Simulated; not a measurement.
## Run report: CH₄Si₇, geometry relaxation (part 3 of 3)

The same run, continued: CH₄Si₇ (slab, 24 atoms in the cell); DFT PBE+D3(BJ), scalar-relativistic, plane waves, PAW, no spin polarisation; cutoff 420 eV, 4×8×1 k-mesh, Gaussian smearing of 0.05 eV. The structure derives from an entry of the Crystallography Open Database. The input holds or restrains some coordinates.

Output, continued
```
  k-point 17: bands = ["-14.6150", "-11.9211", "-9.7901", "-9.5949", "-9.5263", "-9.4832", "-9.4772", "-9.3943", "-8.7017", "-7.6989", "-7.0583", "-6.9122", "-6.8625", "-6.7694", "-6.6642", "-6.4531", "-6.3786", "-6.2654", "-6.2101", "-5.5543", "-5.4013", "-3.9129", "-3.7355", "-3.6542", "-3.5647", "-3.2817", "-3.2135", "-3.1514", "-2.9842", "-2.8032", "-2.6780", "-2.6000", "-2.4432", "-2.3867", "-2.1395", "-0.9688", "-0.2796", "1.2872", "1.4487", "1.6210", "1.7441", "2.0116", "2.2952", "2.3442", "2.6914", "3.1022", "3.3543", "3.4078", "3.8195", "4.2409", "4.3255", "4.4423", "4.5413", "5.1388", "5.2610", "5.3078", "5.4021", "5.4443", "5.5559", "5.6031"]
--- Relaxed structure (24 steps of the walk, 24 accepted, 0 SCFs on fresh bases) ---
  F+E_penalty+E_count = -9531.44267607 eV   max|allowed force component| = 1.726e-2 eV/Å
  atoms:
    - { symbol: H, position: [0.5, 0.6826517125, 0.2999018050000001] }
    - { symbol: H, position: [0.5, 0.31734828749999994, 0.2999018050000001] }
    - { symbol: H, position: [0.0, 0.31734828749999994, 0.2999018050000001] }
    - { symbol: H, position: [0.0, 0.6826517125, 0.2999018050000001] }
    - { symbol: Si, position: [0.5, 0.0, 0.3302563132] }
    - { symbol: Si, position: [0.0, 0.0, 0.3302563132] }
    - { symbol: Si, position: [0.75, 0.0, 0.3780776221] }
    - { symbol: Si, position: [0.25, 0.0, 0.3780776221] }
    - { symbol: Si, position: [0.75, 0.5, 0.425898931] }
    - { symbol: Si, position: [0.25, 0.5, 0.425898931] }
    - { symbol: Si, position: [-0.0008534664818579243, 0.5029655831780936, 0.47529105070244526] }
    - { symbol: Si, position: [0.5011085883412274, 0.49857634191275696, 0.4722912410985727] }
    - { symbol: Si, position: [-0.0007953013095525093, 0.0048672032717710255, 0.5246899309827526] }
    - { symbol: Si, position: [0.4970821628894876, -0.0010892031199119694, 0.5192409476663872] }
    - { symbol: Si, position: [0.2572816492420446, -0.02837322741875613, 0.5681992961674113] }
    - { symbol: Si, position: [0.7417841924318556, 0.03456629610316711, 0.5705937000620844] }
    - { symbol: Si, position: [0.3703290711876181, 0.683652846869442, 0.6357774304279955] }
    - { symbol: Si, position: [0.6588174925986044, 0.5405079395530986, 0.6107097527223436] }
    - { symbol: C, position: [0.38876729650180397, 0.0428916387427547, 0.682827035528479] }
    - { symbol: C, position: [0.25548681607418194, 0.33116552878177735, 0.6716362301184182] }
    - { symbol: H, position: [0.3600934978848912, -0.08458924044715398, 0.7167211386334095] }
    - { symbol: H, position: [0.5219102813078457, 0.1485229971866181, 0.6856296267410339] }
    - { symbol: H, position: [0.1393286467108527, 0.2275984530224151, 0.6536096618368774] }
    - { symbol: H, position: [0.20929088713151403, 0.4608929271744556, 0.703953353908768] }
```

Trajectory as extended XYZ (Å, eV, eV/Å), 4 of the 24 frames kept, from step=1 to step=24
```
24
Lattice="7.6672 0.0000 0.0000 0.0000 3.8336 0.0000 0.0000 0.0000 28.3426" Properties=species:S:1:pos:R:3:forces:R:3 step=1 energy=-9528.58740
H     3.8336    2.6170    8.5000    0.0025   0.4608  -0.0811
H     3.8336    1.2166    8.5000    0.0005  -0.4615  -0.0828
H     0.0000    1.2166    8.5000   -0.0156  -0.4681  -0.0981
H     0.0000    2.6170    8.5000   -0.0167   0.4659  -0.0943
Si    3.8336    0.0000    9.3603   -0.0105   0.0038   0.2706
Si    0.0000    0.0000    9.3603    0.0449   0.0075   0.2293
Si    5.7504    0.0000   10.7157    0.0927  -0.0019  -0.0558
Si    1.9168    0.0000   10.7157   -0.1910  -0.0026  -0.0752
Si    5.7504    1.9168   12.0711    0.4133   0.0193   0.0111
Si    1.9168    1.9168   12.0711   -0.3629   0.0069  -0.0444
Si   -0.0066    1.9168   13.4985    0.0399  -0.0069   0.0379
Si    3.8372    1.9168   13.3597   -0.2471   0.0116   0.0799
Si    0.0183    0.0000   14.9111   -0.0745   0.0348   0.0138
Si    3.7498    0.0000   14.6672    0.3097   0.0324   0.1259
Si    2.0031    0.0000   16.2274   -0.5327   0.0505   0.1007
Si    5.6516    0.0000   16.1632   -0.2139  -0.0050   0.0107
Si    2.3585    1.9168   17.6172    0.2705   0.1721  -0.5770
Si    4.5768    1.9168   16.9554    1.0016   0.1198  -0.1128
C     3.4676    0.0000   19.8172   -1.5195   1.8890   0.9138
C     3.0078    1.3012   19.8172    1.0067  -2.4252   0.3104
H     2.8023   -0.8184   20.0672   -0.6469   2.2463  -0.2840
H     4.4995   -0.2187   20.0672    0.5318   0.1723  -0.4898
H     1.9760    1.5199   20.0672   -0.4206  -0.2510   0.2880
H     3.6732    2.1196   20.0672    0.5358  -2.0702  -0.3966
24
Lattice="7.6672 0.0000 0.0000 0.0000 3.8336 0.0000 0.0000 0.0000 28.3426" Properties=species:S:1:pos:R:3:forces:R:3 step=9 energy=-9530.43041
H     3.8336    2.6170    8.5000    0.0027   0.4643  -0.0814
H     3.8336    1.2166    8.5000    0.0013  -0.4653  -0.0830
H     0.0000    1.2166    8.5000    0.0023  -0.4733  -0.0938
H     0.0000    2.6170    8.5000    0.0005   0.4716  -0.0908
Si    3.8336    0.0000    9.3603   -0.0050   0.0055   0.2581
Si    0.0000    0.0000    9.3603   -0.0014   0.0099   0.2210
Si    5.7504    0.0000   10.7157    0.1121  -0.0084  -0.0689
Si    1.9168    0.0000   10.7157   -0.0875  -0.0047  -0.0820
Si    5.7504    1.9168   12.0711    0.2359   0.0335   0.0586
Si    1.9168    1.9168   12.0711   -0.1333   0.0113  -0.0192
Si    0.0119    1.9251   13.4659   -0.0345   0.0048  -0.0140
Si    3.8363    1.9317   13.3928    0.0048   0.0009  -0.0084
Si    0.0874    0.0107   14.8520    0.0248  -0.0096   0.0191
Si    3.8125    0.0178   14.7309   -0.0048  -0.0047   0.0182
Si    2.0121    0.0477   16.2289   -0.1011  -0.0302  -0.1957
Si    5.7690   -0.0188   16.1110   -0.0330   0.0000  -0.0225
Si    2.6775    1.9722   17.6067   -0.0090  -0.0319   0.8356
Si    5.0224    1.8996   17.1576    0.0110  -0.0149  -0.0059
C     2.6600   -0.6037   19.3079    0.3944  -1.0470  -0.5139
C     2.4358    0.7684   19.3009    0.2884   1.2937  -0.2690
H     1.8859   -1.1424   19.8396   -0.0133   0.0549   0.1863
H     3.6824   -0.8869   19.5992   -0.1338   0.1210   0.1168
H     1.4145    1.0467   19.5776   -0.0890  -0.0301   0.0036
H     3.1913    1.3049   19.9040   -0.4292  -0.3493  -0.1678
24
Lattice="7.6672 0.0000 0.0000 0.0000 3.8336 0.0000 0.0000 0.0000 28.3426" Properties=species:S:1:pos:R:3:forces:R:3 step=16 energy=-9530.77371
H     3.8336    2.6170    8.5000   -0.0065   0.4635  -0.0855
H     3.8336    1.2166    8.5000   -0.0007  -0.4618  -0.0828
H     0.0000    1.2166    8.5000    0.0003  -0.4695  -0.0898
H     0.0000    2.6170    8.5000    0.0054   0.4715  -0.0933
Si    3.8336    0.0000    9.3603    0.0133  -0.0076   0.2601
Si    0.0000    0.0000    9.3603   -0.0101  -0.0076   0.2271
Si    5.7504    0.0000   10.7157    0.0764  -0.0049  -0.0717
Si    1.9168    0.0000   10.7157   -0.0879  -0.0016  -0.0815
Si    5.7504    1.9168   12.0711    0.1545  -0.0383  -0.0045
Si    1.9168    1.9168   12.0711   -0.1717   0.0181   0.0444
Si   -0.0003    1.9078   13.4600   -0.0062  -0.0039  -0.0010
Si    3.8351    1.9100   13.3969    0.0043  -0.0066  -0.0041
Si    0.0228   -0.0082   14.8481   -0.0260   0.0031   0.0036
Si    3.7771   -0.0066   14.7326    0.0343   0.0054   0.0056
Si    1.9565    0.0054   16.1872   -0.0477  -0.0744  -0.0783
Si    5.7090    0.0220   16.1326    0.0217  -0.0006   0.0386
Si    2.7782    2.2584   17.8848   -0.0008   0.0039   0.0473
Si    5.0624    1.9493   17.2606   -0.0369  -0.0038  -0.0080
C     2.7168   -0.3179   19.3169    0.4141   0.0273   0.2859
C     2.1058    1.0008   19.1428   -0.7259   0.3080   0.3894
H     2.0789   -0.8033   20.0626    0.2265   0.0560   0.0073
H     3.7387   -0.2705   19.7563   -0.2305   0.1814  -0.1112
H     0.9917    0.9579   18.9711    0.6234  -0.1556   0.0723
H     2.2428    1.4931   20.1366   -0.2229  -0.3023  -0.6648
24
Lattice="7.6672 0.0000 0.0000 0.0000 3.8336 0.0000 0.0000 0.0000 28.3426" Properties=species:S:1:pos:R:3:forces:R:3 step=24 energy=-9531.44268
H     3.8336    2.6170    8.5000   -0.0142   0.4606  -0.0832
H     3.8336    1.2166    8.5000   -0.0030  -0.4621  -0.0850
H     0.0000    1.2166    8.5000    0.0030  -0.4684  -0.0915
H     0.0000    2.6170    8.5000    0.0168   0.4704  -0.0957
Si    3.8336    0.0000    9.3603    0.0309   0.0052   0.2668
Si    0.0000    0.0000    9.3603   -0.0309  -0.0086   0.2261
Si    5.7504    0.0000   10.7157    0.1040   0.0023  -0.0813
Si    1.9168    0.0000   10.7157   -0.1048  -0.0079  -0.0822
Si    5.7504    1.9168   12.0711    0.2200  -0.0739  -0.1073
Si    1.9168    1.9168   12.0711   -0.2154   0.0847   0.1220
Si   -0.0065    1.9282   13.4710   -0.0008   0.0007   0.0047
Si    3.8421    1.9113   13.3860   -0.0041   0.0016   0.0012
Si   -0.0061    0.0187   14.8711    0.0053  -0.0059   0.0024
Si    3.8112   -0.0042   14.7166   -0.0017  -0.0133   0.0096
Si    1.9726   -0.1088   16.1043   -0.0077   0.0118  -0.0049
Si    5.6874    0.1325   16.1721    0.0003   0.0134   0.0049
Si    2.8394    2.6208   18.0196    0.0070  -0.0027  -0.0138
Si    5.0513    2.0721   17.3091    0.0027  -0.0123  -0.0100
C     2.9808    0.1644   19.3531    0.0130  -0.0149  -0.0027
C     1.9589    1.2696   19.0359   -0.0073   0.0173   0.0046
H     2.7609   -0.3243   20.3137   -0.0017   0.0015   0.0094
H     4.0016    0.5694   19.4325    0.0034  -0.0048   0.0045
H     1.0683    0.8725   18.5250   -0.0070   0.0066   0.0060
H     1.6047    1.7669   19.9519   -0.0078  -0.0013  -0.0046
```

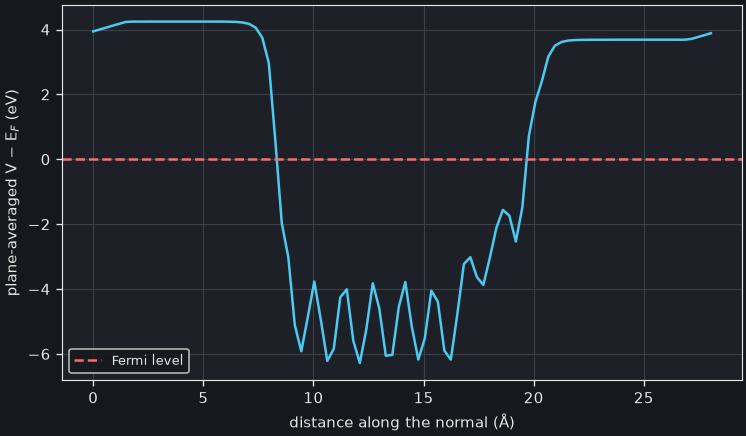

Fig. 1: Plane average of the electrostatic potential energy of an electron across the cell, from the Fermi level. The vacuum level lies 3.69 eV above the Fermi level on the upper side and 4.25 eV on the lower.

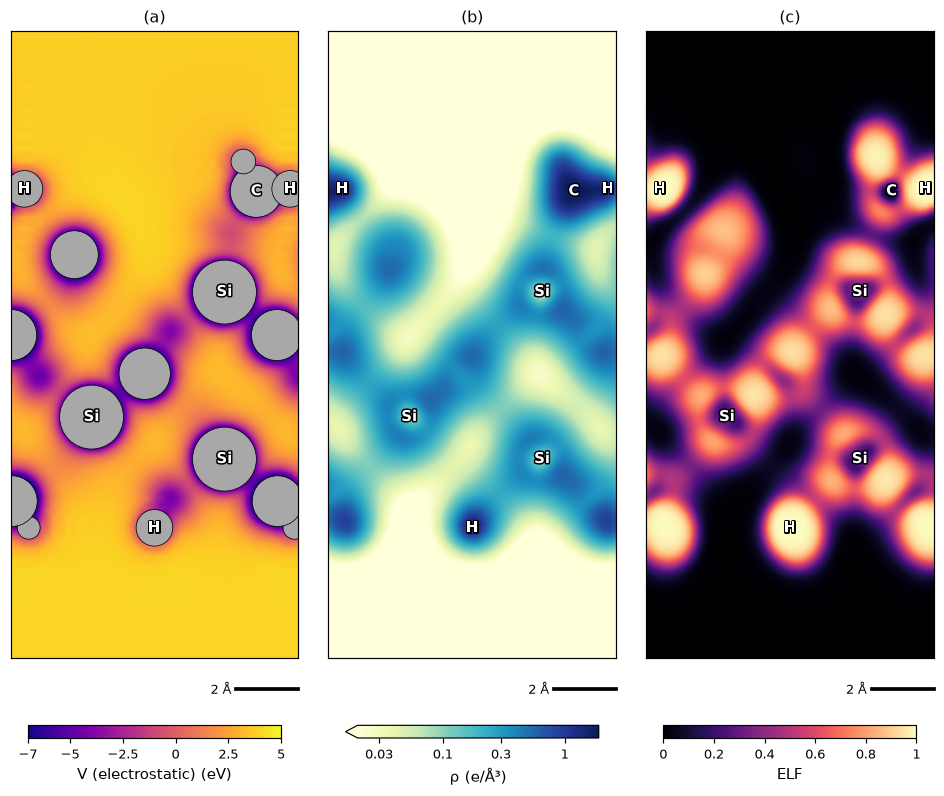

Fig. 2: (a) electrostatic potential energy of an electron; (b) valence pseudo-density; (c) electron localisation function on the (11̄0) plane of the calculation cell, a cut from vacuum to vacuum. Grey discs, where drawn, cover atomic cores. The section cuts through H, Si and C sites. The density dies away to nearly zero in the vacuum. In a PAW calculation such maps are meaningful between the atoms, not at the nuclei.

This output came from the following input.

The input
```yaml
crystal:
  lattice:
    - [7.6671912091, 0.0, 0.0]
    - [0.0, 3.8335956045, 0.0]
    - [0.0, 0.0, 28.3426103449]
  atoms:
    - { symbol: H, position: [0.5, 0.6826517125, 0.299901805] }
    - { symbol: H, position: [0.5, 0.3173482875, 0.299901805] }
    - { symbol: H, position: [0.0, 0.3173482875, 0.299901805] }
    - { symbol: H, position: [0.0, 0.6826517125, 0.299901805] }
    - { symbol: Si, position: [0.5, 0.0, 0.3302563132] }
    - { symbol: Si, position: [0.0, 0.0, 0.3302563132] }
    - { symbol: Si, position: [0.75, 0.0, 0.3780776221] }
    - { symbol: Si, position: [0.25, 0.0, 0.3780776221] }
    - { symbol: Si, position: [0.75, 0.5, 0.425898931] }
    - { symbol: Si, position: [0.25, 0.5, 0.425898931] }
    - { symbol: Si, position: [-0.0008605963, 0.5, 0.4762601814] }
    - { symbol: Si, position: [0.500466955, 0.5, 0.4713660706] }
    - { symbol: Si, position: [0.0023852355, 0.0, 0.5261025568] }
    - { symbol: Si, position: [0.4890684531, 0.0, 0.5174949581] }
    - { symbol: Si, position: [0.2612503579, 0.0, 0.5725452656] }
    - { symbol: Si, position: [0.7371177168, 0.0, 0.5702799205] }
    - { symbol: Si, position: [0.3076112598, 0.5, 0.621580611] }
    - { symbol: Si, position: [0.5969267329, 0.5, 0.5982316033] }
    - { symbol: C, position: [0.4522689963, 0.0, 0.6992022547] }
    - { symbol: C, position: [0.3923001785, 0.3394071762, 0.6992022547] }
    - { symbol: H, position: [0.365493359, -0.2134911732, 0.708022896] }
    - { symbol: H, position: [0.5868458652, -0.0570507789, 0.708022896] }
    - { symbol: H, position: [0.2577233096, 0.3964579551, 0.708022896] }
    - { symbol: H, position: [0.4790758158, 0.5528983494, 0.708022896] }
basis:
  ecutwfc: 420
kpoints:
  mp_grid: { grid: [4, 8, 1] }
hamiltonian:
  xc: pbe
  dispersion: d3bj
scf:
  occupations: { method: gaussian, width: 0.05 }
output:
  forces: true
  eigenvalues: true
  write_density: true
  write_potential: true
  elf: true
  volumetric_format: npy
relax:
  adjacent_minimum: "off"
  f_tol: 0.03
  max_steps: 70
  constraints: [{ sites: [0, 1, 2, 3, 4, 5, 6, 7, 8, 9] }]
efield:
  axis: 3
  dipole_correction: true
```

Run as:
```bash
dft run input.yaml --threads 4 --pin off --max-ram 10240MiB --backend cpu --events-out ev --progress --plain --runs-dir out
```

Key numbers

- outcome: converged under the restraints of the input
- electrons treated: 72
- free energy: −9531.4427 eV
- work function, top face: 3.69 eV
- work function, bottom face: 4.25 eV
- Fermi energy: −0.070 eV
- gap on the k-point mesh: none (metallic)
- final volume: 833.07 Å³
- work function (upper face): 3.69 eV
- largest force (length of the vector) at the end, held atoms and coordinates included: 0.480 eV/Å
- hardware: 4 threads of Arm Neoverse V1, 24 GiB of memory available, shared host
- wall time: 13 min (CPU time 53 min)
- peak memory: 1.9 GiB

Remarks

Notes on the run: the exchange-correlation potential is rough where the density is thin.
